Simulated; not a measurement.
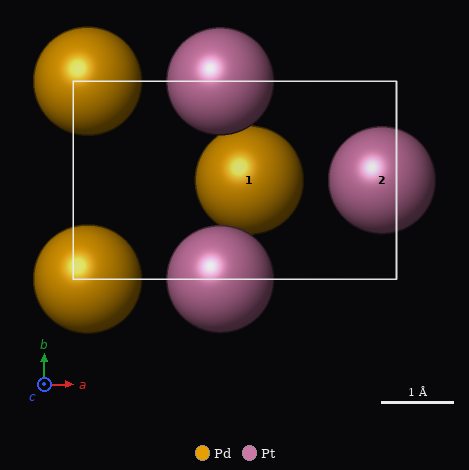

**Figure 1.** The structure (spheres-only view of the cell 2 times as large as that of the calculation, set on its symmetry axes, along the c axis; atoms are numbered from 1 in the order of the input).

Run report: PdPt, single-point calculation

PdPt (Cm, 2 atoms in the cell), computed with DFT, LDA, plane waves, PAW, no spin polarisation.

The structure derives from a Materials Project entry. Figures and captions count atoms from 1; the log counts them from 0 in places.

Input file:
```yaml
crystal:
  lattice:
    - [1.3834012978, 0.7987071117, 4.5603668681]
    - [-1.3834012978, 0.7987071117, 4.5603668681]
    - [0.0, -1.5974142234, 4.5603668681]
  atoms:
    - { symbol: Pd, position: [-0.045, -0.045, 0.045] }
    - { symbol: Pt, position: [0.545, 0.545, 0.455] }
kpoints:
  mp_grid: { grid: [13, 13, 13] }
scf:
  occupations: { method: fermi_dirac, width: 0.05 }
  initial_density: { chi_scale: 0.0 }
hamiltonian:
  xc: lda
  pseudopotentials: { kind: paw }
output:
  forces: true
  stress: true
  eigenvalues: true
  efg: { contact_densities: true }
  populations: true
basis:
  ecutrho_ratio: 12
```

Machine: 1 thread of Arm Neoverse V1, 24 GiB of memory available, shared host.

Command:
```bash
dft run input.yaml --threads 1 --pin off --max-ram 2048MiB --backend cpu --events-out ev --progress --plain --runs-dir out
```

What the program printed:
```
basis.fft_grid_basis auto: the FFT boxes are laid along the combinations [[1, 0, -1], [0, 1, -1], [0, 0, 1]] of the cell's own vectors, 2.767, 2.767 and 4.832 Å long. The dense box has 36×36×60 points. Along the cell's own vectors, as sized, it would have 60×60×60, 2.78 times as many. basis.fft_grid_basis: typed keeps the cell's own vectors: state it where this run's energies or levels are differenced outside the engine with another run's, or held beside a run that keeps those vectors.
Pd, Pt: output.efg is read without spin–orbit coupling, which moves field gradients at and beside such atoms by some per cent and up to a factor of two; PAW files take it under magnetization.noncollinear and magnetization.spin_orbit
Engine: dft, aarch64-unknown-linux-gnu
Pseudopotentials: kind: paw
Pseudopotential: Pd, paw, valence charge 18, recommended cutoff 420 eV (normal), Pd.paw
Pseudopotential: Pt, paw, valence charge 18, recommended cutoff 420 eV (normal), Pt.paw
Functional definition: SPW92
  exchange = slater_x
  correlation = pw_c
Crystal: 2 atoms, lattice volume = 30.233 Å³
Basis set: ecut = 420 eV, 591 PW (Γ), FFT grids on a1−a3, a2−a3, a3
Bands: 22, of which v1, the nominal top of the filled ones, is band 18 counted from 1 (17 counted from 0)
Symmetry: 2 space group operations
Space group: Cm (ITA 8), of the structure as read, at distance tolerance 3.1e-5 Å
k-points: 595 of 2197 (time reversal used)
Non-local potential: Pd, projectors of the file, l = 0: 2, l = 1: 2, l = 2: 2, l = 3: 1
Non-local potential: Pt, projectors of the file, l = 0: 3, l = 1: 2, l = 2: 2, l = 3: 1
PAW form: soft (Blöchl's): semilocal exchange-correlation on the pseudo side does not see the compensation charge
PAW frozen core: Pd, regenerated for the run's functional, and the local potential with it (the file was generated under x = pbe(κ = 0.804, μ = 0.2195149727645171), c = pbe(β = 0.06672455060314922))
PAW frozen core: Pt, regenerated for the run's functional, and the local potential with it (the file was generated under x = pbe(κ = 0.804, μ = 0.2195149727645171), c = pbe(β = 0.06672455060314922))
PAW one-centre angular grid: Pd, 590 points (default); XC on 64 Gauss nodes
PAW one-centre angular grid: Pt, 590 points (default); XC on 64 Gauss nodes
Initial density: superposition of atomic densities (chi_scale 0, normalization cell)
Initial wavefunctions: pseudopotential atomic-orbital guess
Functional: x = slater, c = lda
SCF iter   1: F=—  HF=-19091.005960 eV  |F-HF|=—  |Δ(HF+E_count)|=         —  Δρ=1.90e-1  dr2=1.66e1  ethr=3.10e-3  ⟨swp⟩=5.4  Hψ=51261  notcnv=0
preconditioner: auto → Kerker (q_TF=auto, 2.809 Å⁻¹)  [metal: Δε(μ)=0.003 eV  Ē_g=9.314 eV  σ=0.050 eV  W_gap=0.01  n_scr=16 (ndim 8)  ℏωp=30.2 eV  f_vac=0.000  D(μ)=3.24/eV (n_scr^D=36)]
SCF iter   2: F=—  HF=-19089.036004 eV  |F-HF|=—  |Δ(HF+E_count)|=    1.97e0  Δρ=8.66e-2  dr2=3.85e0  ethr=3.10e-3  ⟨swp⟩=2.1  Hψ=26074  notcnv=0
SCF iter   3: F=—  HF=-19088.449275 eV  |F-HF|=—  |Δ(HF+E_count)|=   5.87e-1  Δρ=1.66e-2  dr2=8.58e-2  ethr=3.10e-3  ⟨swp⟩=2.2  Hψ=21895  notcnv=0
SCF iter   4: F=—  HF=-19088.429617 eV  |F-HF|=—  |Δ(HF+E_count)|=   1.97e-2  Δρ=5.05e-3  dr2=1.86e-2  ethr=2.38e-4  ⟨swp⟩=2.9  Hψ=26567  notcnv=0
SCF iter   5: F=—  HF=-19088.427536 eV  |F-HF|=—  |Δ(HF+E_count)|=   2.08e-3  Δρ=1.32e-3  dr2=1.28e-3  ethr=5.18e-5  ⟨swp⟩=1.0  Hψ=13090  notcnv=0
SCF iter   6: F=—  HF=-19088.427280 eV  |F-HF|=—  |Δ(HF+E_count)|=   2.56e-4  Δρ=3.47e-4  dr2=4.52e-5  ethr=3.56e-6  ⟨swp⟩=1.9  Hψ=18306  notcnv=0
SCF iter   7: F=—  HF=-19088.427272 eV  |F-HF|=—  |Δ(HF+E_count)|=   7.96e-6  Δρ=8.01e-5  dr2=1.72e-6  ethr=1.25e-7  ⟨swp⟩=2.6  Hψ=19204  notcnv=0
SCF iter   8: F=-19088.427271 eV  HF=-19088.427271 eV  |F-HF|=3.41e-8  |Δ(HF+E_count)|=   2.37e-7  Δρ=2.05e-5  dr2=9.11e-8  ethr=2.78e-10  ⟨swp⟩=4.1  Hψ=63788  notcnv=0
SCF 1 converged in 8 iterations: F = -19088.427271 eV  dr2 = 9.11e-8
  greatest PAW one-centre occupation: 1.000 electrons in one spin orbital (limit 2), on the Pt atom at site 1 (counted from 0), in its partial waves of l = 0
```

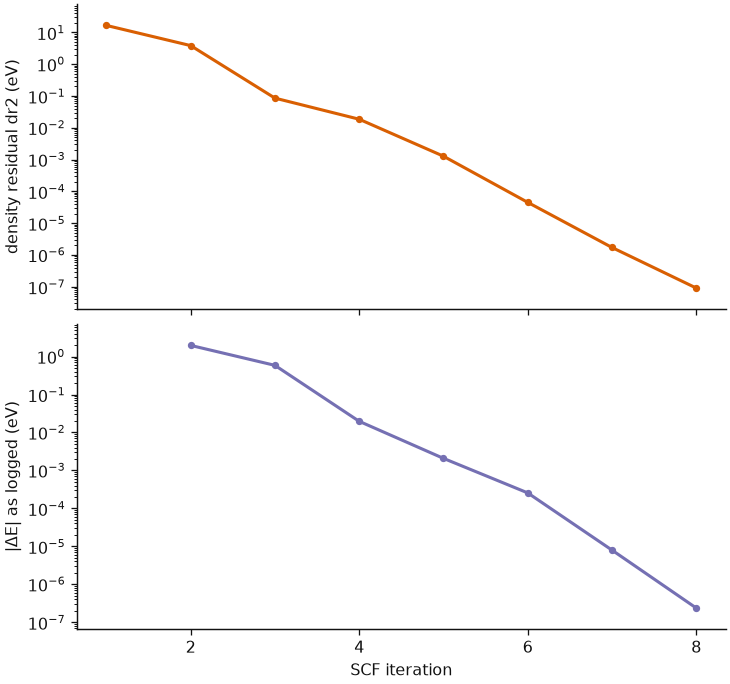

**Figure 2.** Convergence of the self-consistent field: density residual dr2 and size of the energy change against the SCF iteration. The residual falls at every step.

```
SCF converged after 8 iterations
Free energy (F): -19088.427271 eV
Harris-Foulkes:  -19088.427271 eV  (|F-HF|=3.41e-8)
Internal energy: -19088.393161 eV  (E = F + TS)
E sigma→0 (E₀):  -19088.410216 eV
Entropy (-TS):   -0.034111 eV (-17.055 meV/atom)
Fermi energy:    21.061169 eV
--- Per-component energies (eV) ---
  E_band       = -294.149170
  E_kinetic    = 1156.962269
  E_local      = -3563.777721  (includes V_loc(G=0)·N_el)
  E_nonlocal   = 430.976173
  E_hartree    = 1412.972020
  E_xc         = -429.474219
  E_vxc        = -515.900609  (∫ρ·V_xc dr)
  E_paw        = -12801.491350  (= ΣΔE_a)
  E_vpaw       = -628.357502  (= ΣTr[D̂ρ^β])
  E_aug_tail   = 0.000003  (compensation charges beyond the density's cutoff)
  E_ewald      = -5295.704938
  E_core_change = 1.144603  (= ΣΔE_core)
  E_smearing   = -0.034111  (= −TS)
  E_closure    = 0.000000  (closes the sum)
  Σ components = -19088.427271   (vs F -19088.427271, Δ=0.00e0)
--- Forces (eV/Å), atoms counted from 1 ---
  atom   1  Pd     0.00000000     1.74297846     5.81320294
  atom   2  Pt     0.00000000    -1.74300858    -5.81330391
  max |Σ_I F_I| component: 1.01e-4 eV/Å
--- Stress (GPa, compression-positive) ---
        0.549705      -0.000000      -0.000000
       -0.000000      19.013625      15.800724
       -0.000000      15.800730      29.699735
  P = ⅓ Tr σ = 16.4210 GPa (164.210 kbar)
--- PAW observables at the nuclei: V_zz in 10²¹ V/m², potentials from the cell's mean, atoms counted from 1 ---
  atom   1  Pd V_zz =    +8.121067   η = 0.0657   by run symmetry: allowed
            electrostatic potential = -7258.908981 V   contact ρ = 862103.230332 e/Å³
  atom   2  Pt V_zz =   +11.721844   η = 0.1356   by run symmetry: allowed
            electrostatic potential = -16125.436435 V   contact ρ = 12038624.069001 e/Å³
--- Band table (eV; the first three rows and the last of 595) ---
  k-point 0: bands = ["-77.6032", "-63.3005", "-31.8977", "-31.5516", "-31.5024", "-29.2392", "-28.8826", "-28.8262", "11.8408", "14.3574", "16.5211", "16.8767", "17.3060", "17.3296", "18.1536", "19.0822", "19.9143", "20.7538", "21.2228", "21.6783", "26.2069", "36.0014"]
  k-point 1: bands = ["-77.6018", "-63.2985", "-31.8993", "-31.5688", "-31.5079", "-29.2410", "-28.8969", "-28.8304", "12.0596", "14.5189", "16.4544", "17.0040", "17.1437", "17.4214", "18.2305", "18.9993", "19.8801", "20.0377", "20.7779", "23.0143", "26.3334", "36.2692"]
  k-point 2: bands = ["-77.5981", "-63.2930", "-31.9081", "-31.6119", "-31.5233", "-29.2472", "-28.9351", "-28.8419", "12.6786", "14.9438", "16.3031", "16.7625", "17.3287", "17.6940", "18.4259", "18.7626", "18.9156", "19.8553", "20.8139", "24.5253", "26.7772", "36.3150"]
  k-point 594: bands = ["-77.6018", "-63.2986", "-31.8844", "-31.5585", "-31.5191", "-29.2566", "-28.8898", "-28.8396", "12.9023", "14.8193", "16.4529", "16.8665", "17.0084", "17.4419", "17.8453", "18.7218", "18.8739", "19.9410", "20.4684", "21.1594", "31.7297", "36.8856"]
--- Löwdin populations: 2 sites ---
  site symbol       q [e]
     0     Pd     17.2605
     1     Pt     18.1583
  spilling = 0.016144 (of n_electrons = 36.000000)
```

File populations.tsv:
```
# site	symbol	l	j	q
# orbitals = lowdin
# n_electrons = 36.000000
# spilling = 0.016144
0	Pd	0_4S	-	1.997140
0	Pd	1_4P	-	5.996976
0	Pd	2_4D	-	9.266368
1	Pt	0_5S	-	1.988139
1	Pt	0_6S	-	1.202858
1	Pt	1_5P	-	5.997774
1	Pt	2_5D	-	8.969557
```

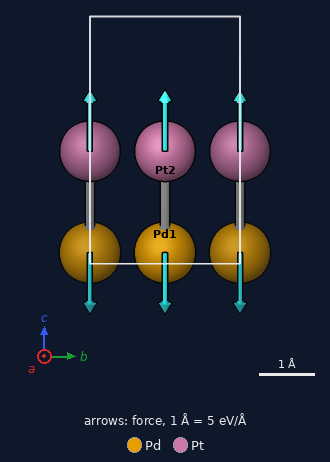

**Figure 3.** Forces on the atoms as teal arrows (ball-and-stick view of the cell 2 times as large as that of the calculation, set on its symmetry axes, along the a axis; atoms are numbered from 1 in the order of the input). The largest act on Pt2 (6.07 eV/Å); Pd1 (6.07 eV/Å). The geometry is not a stationary point of this energy.

Summary:

- outcome: converged
- space group (tolerance 0.01 Å): Cm (8)
- electrons treated: 36
- free energy: −19088.4273 eV
- Fermi energy: 21.061 eV
- pressure: 16.42 GPa
- largest force (length of the vector): 6.069 eV/Å
- wall time: 50 s
- peak memory: 0.67 GiB

Settings chosen away from the usual ones: basis.ecutrho_ratio = 12, scf.initial_density.chi_scale = 0.0. Warnings of the run: the field gradients leave out spin–orbit coupling. Spin–orbit coupling is left out, which matters for Pt.
